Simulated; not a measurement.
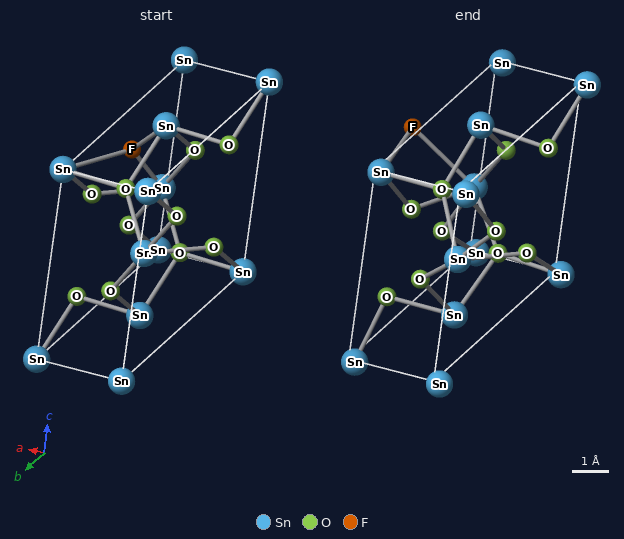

The structure of a defect cell of composition Sn$_{4}$O$_{8}$F (cell charge −1) before (left) and after (right) a relaxation, at one scale.

A ball-and-stick model of the cell of the calculation, seen from a free direction.

Case: F interstitial, charge -1, atoms relaxed.

Theory: DFT PBE, scalar-relativistic, plane waves, PAW.

Input
```yaml
crystal:
  lattice:
    - [0.0, 4.8271903452, -3.2381522545]
    - [0.0, -4.8271903452, -3.2381522545]
    - [-4.8271903452, 0.0, 3.2381522545]
  atoms:
    - { symbol: Sn, position: [0.25, 0.75, 0.5] }
    - { symbol: Sn, position: [0.75, 0.25, 0.5] }
    - { symbol: Sn, position: [0.0, 0.0, 0.0] }
    - { symbol: Sn, position: [0.5, 0.5, 0.0] }
    - { symbol: O, position: [0.5565765234, 0.75, 0.8065765234] }
    - { symbol: O, position: [0.0565765234, 0.25, 0.8065765234] }
    - { symbol: O, position: [0.9434234766, 0.75, 0.1934234766] }
    - { symbol: O, position: [0.4434234766, 0.25, 0.1934234766] }
    - { symbol: O, position: [0.5, 0.1934234766, 0.6934234766] }
    - { symbol: O, position: [0.0, 0.6934234766, 0.6934234766] }
    - { symbol: O, position: [0.5, 0.8065765234, 0.3065765234] }
    - { symbol: O, position: [0.0, 0.3065765234, 0.3065765234] }
    - { symbol: F, position: [0.851703637, 0.4991066972, 0.833723084] }
total_charge: -1
basis:
  ecutwfc: 420
  xc_grid: 2
kpoints:
  mp_grid: { grid: [3, 3, 3], shift: [0.0, 0.0, 0.0] }
hamiltonian:
  xc: pbe
scf:
  occupations: { method: gaussian, width: 0.02 }
output:
  forces: true
  stress: false
  eigenvalues: true
  write_density: true
  write_potential: true
  elf: true
  volumetric_format: npy
relax:
  adjacent_minimum: "off"
  f_tol: 0.02
  max_steps: 60
```

Launched with:
```bash
dft run input.yaml --threads 4 --pin off --max-ram 10240MiB --backend cpu --events-out ev --progress --plain --runs-dir out
```

### Summarise the run.

Over 10 geometry steps the energy falls by 5.612 eV per cell of the calculation. Largest force component: 9.5 eV/Å at the start, 0.0088 eV/Å at the end. F13 moves most: 1.21 Å roughly along [2 1 1]. Largest moves by element: F 1.21 Å, O 0.49 Å, Sn 0.20 Å. The cell stays as it was. Among the contacts that change: Sn4–F13 3.586 → 2.459 Å, Sn4–F13 (another image) 2.519 → 3.513 Å, Sn1–F13 3.294 → 2.454 Å, Sn2–F13 1.762 → 2.463 Å. Among the angles between lasting bonds that change: Sn2–F13–Sn3 126.9° → 95.2°, O6–Sn4–O11 90.0° → 112.0°, O7–Sn4–O11 90.0° → 74.9°.

Limits of the set-up: the periodic images lie only 5.8 Å apart, so the values are limited by the cell's size; the cell is charged, on a uniform background, and energies carry no finite-size correction.

Time and hardware: a run of the PBE relaxation behind this (13 atoms in its input) took 60 s (wall time) on 4 threads of Intel Xeon Platinum 8488C (Sapphire Rapids), with a peak memory of 0.65 GiB. The host was shared, so the time is rough. The program was a development build.
